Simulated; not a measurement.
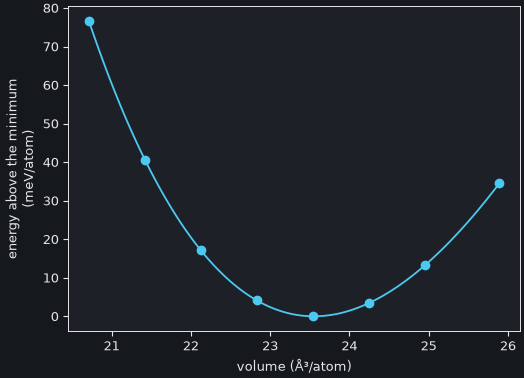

The picture above shows the energy above the minimum against volume.

Computed with an electronic-structure code: third-order Birch-Murnaghan fit to density functional energies at scaled volumes of the given relaxed cell, shape and atoms relaxed at each volume (as far as symmetry leaves them free); energies count from the fitted minimum; plane waves with PAW datasets, Γ-centred k mesh. Level: PBE, no spin polarisation.

**For which of these solids was it computed?**
A. ZnSe, F-43m (No. 216)
B. ZrO₂, P4_2/nmc (No. 137)
C. SrAs₂Ru₂, I4/mmm (No. 139)

A, ZnSe: energy above the minimum from 0.0 meV/atom to 76.6 meV/atom, V0 23.55 Å³/atom, B0 56.6 GPa. The others give: SrAs₂Ru₂, energy above the minimum from 0.2 meV/atom to 71.3 meV/atom, V0 20.05 Å³/atom, B0 66.8 GPa; ZrO₂, energy above the minimum from −0.1 meV/atom to 108.9 meV/atom, V0 11.55 Å³/atom, B0 154 GPa.

Run times: 24 of the runs behind this (inputs of 2 to 6 atoms) took 2.8 s to 2.1 min of wall time each (median 24 s), on 1 to 2 threads of Arm Neoverse V1 or Arm Neoverse V2. The hosts were shared, so the times are rough. The program was a development build.
